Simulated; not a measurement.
# Geometry relaxation of C (part 2 of 2)

Continued. System: C (slab, 10 atoms in the cell). Method: DFT PBE, scalar-relativistic, plane waves, PAW, PAW set soft_1, no spin polarisation; cutoff 420 eV, 10×8×1 k-mesh, Gaussian smearing of 0.05 eV. The structure derives from an entry of the Crystallography Open Database. The input holds or restrains some coordinates.

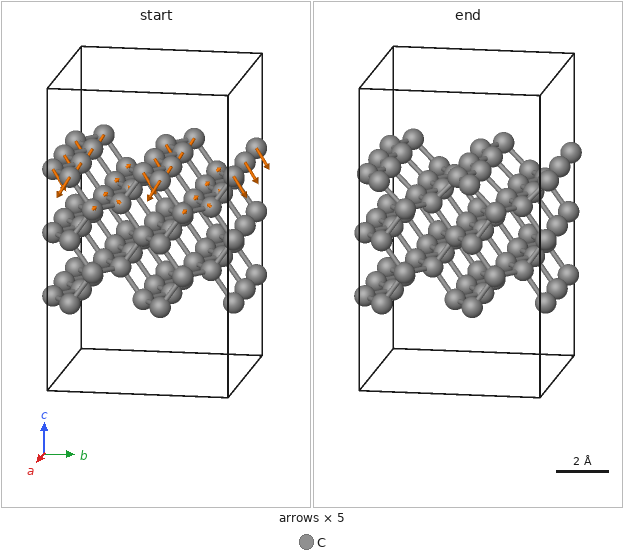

Before (left) and after (right) the restrained relaxation, at one scale (ball-and-stick view of the 3 × 2 repeat of the cell, with the vacuum cut short, seen slightly off an axis). The orange arrows give the displacements, magnified 5 times. The energy falls by 0.859 eV per cell of the calculation in 5 geometry steps. Largest force component left free by the constraints: 4.4 eV/Å at the start, 0.0089 eV/Å at the end. The largest moves, 0.20 Å, are those of C9 and C10. The lattice vectors keep their values. Distances before and after: C9–C10 1.547 → 1.435 Å, C7–C10 1.547 → 1.481 Å, C5–C8 1.547 → 1.600 Å, C7–C8 1.547 → 1.508 Å. Among the angles that change: C9–C10–C9 109.5° → 123.2°, C6–C7–C10 109.5° → 100.0°, C8–C7–C8 109.5° → 113.8°. (Atoms are counted from 1 in the order of the input.)

```
WARN: The output density's exchange-correlation potential varies sharply where the density is thin. Do not read a vacuum level from v_tot or v_xc, or from such a field of the output density. On a cell that repeats whose density bears no net charge and no dipole along the vacuum's axis use v_es (v_loc + v_h of the components); under efield.dipole_correction with no amplitude use v_es + v_field, which holds any external_charges[].barrier, or the levels of the report's work_function block, which leave it out; under a non-zero efield.amplitude the vacuum is tilted and has no level; on a cell that repeats and bears such a dipole with no correction it is tilted too, and efield.dipole_correction with no amplitude gives each side of its ramp a level where efield: is served; in a cell that repeats whose density bears a net charge (total_charge, or a fill off its count) it is curved and has none; of a slab under crystal.periodic whose density bears no net charge use v_es, which has a level on each side, short of where the two are joined; of another it falls or rises all the way out and has none; of a slab beside external_charges read slab_vacuum_level instead, which it has where they leave it neutral. The grid or the basis barely resolves most such structure, and the values can differ between equally converged runs; as a rule a tighter scf.convergence.dr2_threshold does not remove it. Where the density itself ripples (under the LDA too) a higher basis.ecutwfc lessens it. The files hold the spikes' plane waves up to the density's cutoff. Files: v_tot_of_output_density and the like, and their columns of v_z.tsv (output.write_potential); v_xc_of_output_density and the like, and their columns of v_comp_z.tsv (output.write_potential_components). Measured: with its Gaussian average of σ = 0.25 Å subtracted twice, the exchange-correlation potential is over 0.1 eV at 8 of the grid points where the equally averaged density (valence and model cores) is under 1e-3 e/Å³, and 0.142 eV at the most among them, at an averaged density of 6.8e-8 e/Å³. The input density's (outcome.potential() and, of a run that writes arrays, v_tot and v_xc) is over 0.1 eV, so measured, at 284 points of its own thin density, 0.149 eV at the most. See output.write_potential in the manual, Limitations
SCF converged after 5 iterations
Free energy (F): -2501.411068 eV
Harris-Foulkes:  -2501.411068 eV  (|F-HF|=5.70e-8)
Internal energy: -2501.408581 eV  (E = F + TS)
E sigma→0 (E₀):  -2501.409825 eV
Entropy (-TS):   -0.002488 eV (-0.249 meV/atom)
Fermi energy:    0.623877 eV
Dipole field:    D = 0.032719 V/Å  (p = 0.031070 e·Å, saw-weighted, corrected)
Work function:   Φ+ = 5.4256 eV   Φ− = 6.0490 eV
Levels:          The Fermi level and band energies are counted from a zero that moves with the ramp; work functions are not
--- Per-component energies (eV) ---
  E_band       = -326.250367
  E_kinetic    = 882.402583
  E_local      = -23853.568462  (includes V_loc(G=0)·N_el)
  E_nonlocal   = 231.566928
  E_hartree    = 11534.440410
  E_xc         = -470.194520
  E_vxc        = -579.813930  (∫ρ·V_xc dr)
  E_paw        = -998.684129  (= ΣΔE_a)
  E_vpaw       = -75.743902  (= ΣTr[D̂ρ^β])
  E_aug_tail   = 0.000199  (compensation charges beyond the density's cutoff)
  E_efield     = 0.000508  (sawtooth field / dipole correction)
  E_vefield    = 0.039916  (∫n·V_field dr)
  E_ewald      = 10172.627902
  E_smearing   = -0.002488  (= −TS)
  E_closure    = -0.000000  (closes the sum)
  Σ components = -2501.411068   (vs F -2501.411068, Δ=0.00e0)
--- Forces (eV/Å), atoms counted from 1 ---
  atom   1  C      0.00000000     4.28701751     1.04171074
  atom   2  C      0.00000000    -4.28701751     1.04171074
  atom   3  C      0.00000000     1.05126858    -1.05003532
  atom   4  C      0.00000000    -1.05126858    -1.05003532
  atom   5  C      0.00000000     0.00178572     0.00638535
  atom   6  C      0.00000000    -0.00178572     0.00638535
  atom   7  C      0.00000000     0.00235448     0.00100511
  atom   8  C      0.00000000    -0.00235448     0.00100511
  atom   9  C      0.00000000     0.00886332     0.00102795
  atom  10  C      0.00000000    -0.00886332     0.00102795
  max |Σ_I F_I| component: 1.88e-4 eV/Å
--- Band table (eV; the first three rows and the last of 30) ---
  k-point 0: bands = ["-20.8033", "-18.9355", "-15.8980", "-13.1318", "-12.4225", "-12.1042", "-10.3890", "-8.1438", "-7.3776", "-7.0950", "-6.2262", "-5.3945", "-4.7894", "-4.3232", "-3.1908", "-2.8563", "-1.4691", "-0.7097", "-0.1914", "0.7298", "2.1193", "3.9706", "5.3063", "5.4822", "6.1502", "6.7131", "6.8190", "6.8361", "7.3888", "8.0111"]
  k-point 1: bands = ["-20.6615", "-18.7994", "-15.7965", "-14.1823", "-13.3862", "-10.7932", "-10.3625", "-8.5853", "-7.2150", "-6.2423", "-6.1006", "-5.6935", "-4.6878", "-3.8758", "-3.2937", "-2.8618", "-1.6673", "-0.5108", "-0.2577", "0.3815", "2.0230", "3.5305", "5.3066", "5.7563", "6.3224", "6.9169", "7.0887", "7.1643", "7.6137", "7.8831"]
  k-point 2: bands = ["-20.2379", "-18.3946", "-15.8353", "-15.5235", "-14.4094", "-10.7893", "-10.0840", "-8.5009", "-6.5771", "-5.7322", "-5.7152", "-5.4014", "-4.3961", "-3.4513", "-2.9417", "-2.7718", "-2.1934", "-1.1804", "-0.1991", "0.3968", "1.5639", "2.6930", "5.5096", "6.3495", "6.7868", "7.2514", "7.5439", "7.7240", "8.0395", "8.2337"]
  k-point 29: bands = ["-15.0936", "-15.0936", "-13.4658", "-13.4658", "-12.9245", "-12.9245", "-11.6316", "-11.6316", "-10.8679", "-10.8679", "-7.1039", "-7.1039", "-6.2491", "-6.2491", "-4.5078", "-4.5078", "-3.6758", "-3.6758", "0.4589", "0.4589", "1.2756", "1.2756", "8.3799", "8.3799", "9.5657", "9.5657", "9.8909", "9.8909", "10.8595", "10.8595"]
--- Relaxed structure (6 steps of the walk, 6 accepted, 0 SCFs on fresh bases) ---
  F+E_penalty+E_count = -2501.41106843 eV   max|allowed force component| = 8.863e-3 eV/Å
  atoms:
    - { symbol: C, position: [0.5, 0.0, 0.3674360832] }
    - { symbol: C, position: [0.0, 0.25, 0.3674360832] }
    - { symbol: C, position: [0.0, 0.5, 0.4337180416] }
    - { symbol: C, position: [0.5, 0.75, 0.4337180416] }
    - { symbol: C, position: [0.5, 0.0024640218474422525, 0.4996899392158296] }
    - { symbol: C, position: [1.9065093070820806e-34, 0.24753597815255776, 0.4996899392158296] }
    - { symbol: C, position: [-3.813018614164161e-34, 0.5097084369225202, 0.5678138782636893] }
    - { symbol: C, position: [0.5, 0.7402915630774798, 0.5678138782636893] }
    - { symbol: C, position: [0.5, 0.029493192515454642, 0.6235411966167014] }
    - { symbol: C, position: [-6.100829782662658e-34, 0.22050680748454535, 0.6235411966167014] }
```

Trajectory as extended XYZ (Å, eV, eV/Å), 6 frames, from step=1 to step=6:
```
10
Lattice="2.5255 0.0000 0.0000 0.0000 3.5715 0.0000 0.0000 0.0000 19.0509" Properties=species:S:1:pos:R:3:forces:R:3 step=1 energy=-2500.55180
C     1.2627    0.0000    7.0000    0.0000   4.4105   1.1541
C     0.0000    0.8929    7.0000    0.0000  -4.4105   1.1541
C     0.0000    1.7858    8.2627    0.0000   1.0353  -1.1179
C     1.2627    2.6787    8.2627    0.0000  -1.0353  -1.1179
C     1.2627    0.0000    9.5255    0.0000   0.7750   0.0000
C     0.0000    0.8929    9.5255    0.0000  -0.7750   0.0000
C     0.0000    1.7858   10.7882    0.0000   1.0353   1.1179
C     1.2627    2.6787   10.7882    0.0000  -1.0353   1.1179
C     1.2627    0.0000   12.0509    0.0000   4.4105  -1.1541
C     0.0000    0.8929   12.0509    0.0000  -4.4105  -1.1541
10
Lattice="2.5255 0.0000 0.0000 0.0000 3.5715 0.0000 0.0000 0.0000 19.0509" Properties=species:S:1:pos:R:3:forces:R:3 step=2 energy=-2501.17653
C     1.2627    0.0000    7.0000    0.0000   4.3197   1.0828
C     0.0000    0.8929    7.0000    0.0000  -4.3197   1.0828
C     0.0000    1.7858    8.2627    0.0000   1.0156  -1.1213
C     1.2627    2.6787    8.2627    0.0000  -1.0156  -1.1213
C     1.2627    0.0052    9.5225    0.0000   0.4126  -0.1783
C     0.0000    0.8877    9.5225    0.0000  -0.4126  -0.1783
C     0.0000    1.7997   10.7794    0.0000   0.7786   1.1750
C     1.2627    2.6647   10.7794    0.0000  -0.7786   1.1750
C     1.2627    0.0629   11.9600    0.0000   1.9649  -0.9583
C     0.0000    0.8300   11.9600    0.0000  -1.9649  -0.9583
10
Lattice="2.5255 0.0000 0.0000 0.0000 3.5715 0.0000 0.0000 0.0000 19.0509" Properties=species:S:1:pos:R:3:forces:R:3 step=3 energy=-2501.28591
C     1.2627    0.0000    7.0000    0.0000   4.2175   1.0451
C     0.0000    0.8929    7.0000    0.0000  -4.2175   1.0451
C     0.0000    1.7858    8.2627    0.0000   1.0197  -0.8862
C     1.2627    2.6787    8.2627    0.0000  -1.0197  -0.8862
C     1.2627    0.0073    9.5296    0.0000  -0.0493  -0.2448
C     0.0000    0.8856    9.5296    0.0000   0.0493  -0.2448
C     0.0000    1.8334   10.8512    0.0000  -0.1159  -1.1071
C     1.2627    2.6311   10.8512    0.0000   0.1159  -1.1071
C     1.2627    0.1252   11.8172    0.0000  -0.5452   1.1930
C     0.0000    0.7677   11.8172    0.0000   0.5452   1.1930
10
Lattice="2.5255 0.0000 0.0000 0.0000 3.5715 0.0000 0.0000 0.0000 19.0509" Properties=species:S:1:pos:R:3:forces:R:3 step=4 energy=-2501.39503
C     1.2627    0.0000    7.0000    0.0000   4.3005   1.0149
C     0.0000    0.8929    7.0000    0.0000  -4.3005   1.0149
C     0.0000    1.7858    8.2627    0.0000   1.1357  -1.0870
C     1.2627    2.6787    8.2627    0.0000  -1.1357  -1.0870
C     1.2627    0.0130    9.5086    0.0000  -0.2194   0.4512
C     0.0000    0.8798    9.5086    0.0000   0.2194   0.4512
C     0.0000    1.8155   10.8359    0.0000   0.2472  -0.1749
C     1.2627    2.6490   10.8359    0.0000  -0.2472  -0.1749
C     1.2627    0.1048   11.9058    0.0000  -0.0323  -0.2031
C     0.0000    0.7881   11.9058    0.0000   0.0323  -0.2031
10
Lattice="2.5255 0.0000 0.0000 0.0000 3.5715 0.0000 0.0000 0.0000 19.0509" Properties=species:S:1:pos:R:3:forces:R:3 step=5 energy=-2501.41022
C     1.2627    0.0000    7.0000    0.0000   4.2863   1.0362
C     0.0000    0.8929    7.0000    0.0000  -4.2863   1.0362
C     0.0000    1.7858    8.2627    0.0000   1.0494  -1.0885
C     1.2627    2.6787    8.2627    0.0000  -1.0494  -1.0885
C     1.2627    0.0092    9.5178    0.0000  -0.0109  -0.0260
C     0.0000    0.8837    9.5178    0.0000   0.0109  -0.0260
C     0.0000    1.8219   10.8103    0.0000  -0.0948   0.0577
C     1.2627    2.6426   10.8103    0.0000   0.0948   0.0577
C     1.2627    0.1039   11.8725    0.0000   0.1073   0.0200
C     0.0000    0.7890   11.8725    0.0000  -0.1073   0.0200
10
Lattice="2.5255 0.0000 0.0000 0.0000 3.5715 0.0000 0.0000 0.0000 19.0509" Properties=species:S:1:pos:R:3:forces:R:3 step=6 energy=-2501.41107
C     1.2627    0.0000    7.0000    0.0000   4.2870   1.0417
C     0.0000    0.8929    7.0000    0.0000  -4.2870   1.0417
C     0.0000    1.7858    8.2627    0.0000   1.0513  -1.0500
C     1.2627    2.6787    8.2627    0.0000  -1.0513  -1.0500
C     1.2627    0.0088    9.5196    0.0000   0.0018   0.0064
C     0.0000    0.8841    9.5196    0.0000  -0.0018   0.0064
C     0.0000    1.8204   10.8174    0.0000   0.0024   0.0010
C     1.2627    2.6440   10.8174    0.0000  -0.0024   0.0010
C     1.2627    0.1053   11.8790    0.0000   0.0089   0.0010
C     0.0000    0.7876   11.8790    0.0000  -0.0089   0.0010
```

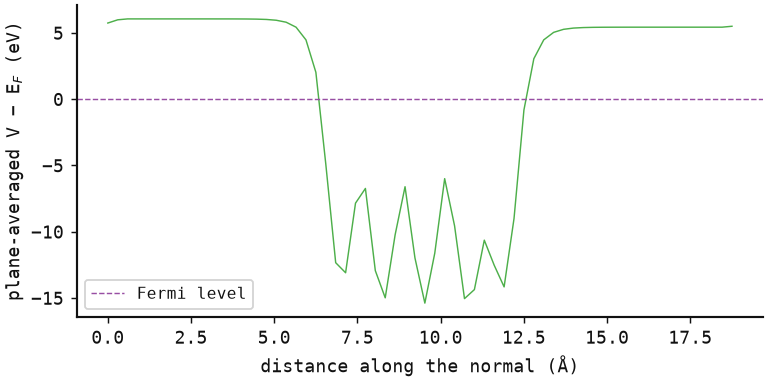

Plane average of the electrostatic potential energy of an electron across the cell, from the Fermi level. The vacuum level lies 5.43 eV above the Fermi level on the upper side and 6.05 eV on the lower.

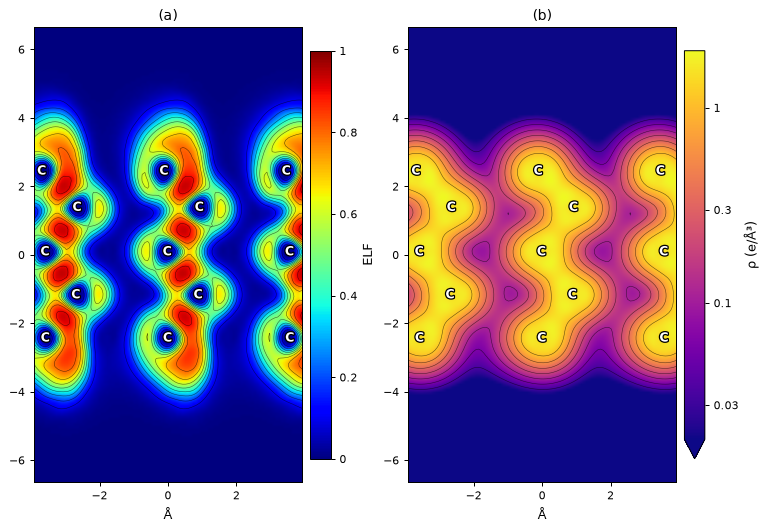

(a) ELF; (b) valence charge density (pseudo) on the (100) plane of the calculation cell, a cut from vacuum to vacuum. C–C (1.48 Å): ρ at the midpoint is about 1.8 e/Å³; the ELF peaks at about 0.95 between the atoms, as expected for localised, shared-pair bonding. C–C (1.55 Å): ρ is about 1.5 e/Å³ halfway; the ELF peaks at about 0.95 between the atoms (a covalent bond). C–C (1.60 Å): ρ is about 1.4 e/Å³ halfway; the ELF peaks at about 0.95 between the atoms, which marks a shared electron pair. The density dies away to nearly zero in the vacuum. The plotted fields are those of the smooth pseudo-waves, so they aren't physical inside the PAW spheres.

This output came from the following input.

The input:
```yaml
crystal:
  lattice:
    - [2.5254662241, 0.0, 0.0]
    - [0.0, 3.5715485855, 0.0]
    - [0.0, 0.0, 19.0509324483]
  atoms:
    - { symbol: C, position: [0.5, 0.0, 0.3674360832] }
    - { symbol: C, position: [0.0, 0.25, 0.3674360832] }
    - { symbol: C, position: [0.0, 0.5, 0.4337180416] }
    - { symbol: C, position: [0.5, 0.75, 0.4337180416] }
    - { symbol: C, position: [0.5, 0.0, 0.5] }
    - { symbol: C, position: [0.0, 0.25, 0.5] }
    - { symbol: C, position: [0.0, 0.5, 0.5662819584] }
    - { symbol: C, position: [0.5, 0.75, 0.5662819584] }
    - { symbol: C, position: [0.5, 0.0, 0.6325639168] }
    - { symbol: C, position: [0.0, 0.25, 0.6325639168] }
basis:
  ecutwfc: 420
kpoints:
  mp_grid: { grid: [10, 8, 1] }
hamiltonian:
  xc: pbe
  pseudopotentials: { kind: paw, paw: { folder: soft_1 } }
scf:
  occupations: { method: gaussian, width: 0.05 }
output:
  forces: true
  eigenvalues: true
  write_density: true
  write_potential: true
  elf: true
  volumetric_format: npy
relax:
  adjacent_minimum: "off"
  f_tol: 0.03
  max_steps: 50
  constraints: [{ sites: [0, 1, 2, 3] }]
efield:
  axis: 3
  dipole_correction: true
  ramp_width: 0.04
```

Launch command:
```bash
dft run input.yaml --threads 2 --pin off --max-ram 6144MiB --backend cpu --events-out ev --progress --plain --runs-dir out
```

Key numbers:

```json
{"quantity": "outcome", "value": "converged under the restraints of the input"}
{"quantity": "electrons treated", "value": "40"}
{"quantity": "free energy", "value": "−2501.4111 eV"}
{"quantity": "work function, top face", "value": "5.43 eV"}
{"quantity": "work function, bottom face", "value": "6.05 eV"}
{"quantity": "Fermi energy", "value": "0.624 eV"}
{"quantity": "gap on the k-point mesh", "value": "none (metallic)"}
{"quantity": "final volume", "value": "171.84 Å³"}
{"quantity": "work function (upper face)", "value": "5.43 eV"}
{"quantity": "largest force (length of the vector) at the end, held atoms and coordinates included", "value": "4.412 eV/Å"}
{"quantity": "hardware", "value": "2 threads of Arm Neoverse V2, 24 GiB of memory available, shared host"}
{"quantity": "wall time", "value": "50 s (CPU time 100 s)"}
{"quantity": "peak memory", "value": "0.42 GiB"}
```

Notes:

Warnings of the run: the exchange-correlation potential is rough where the density is thin.
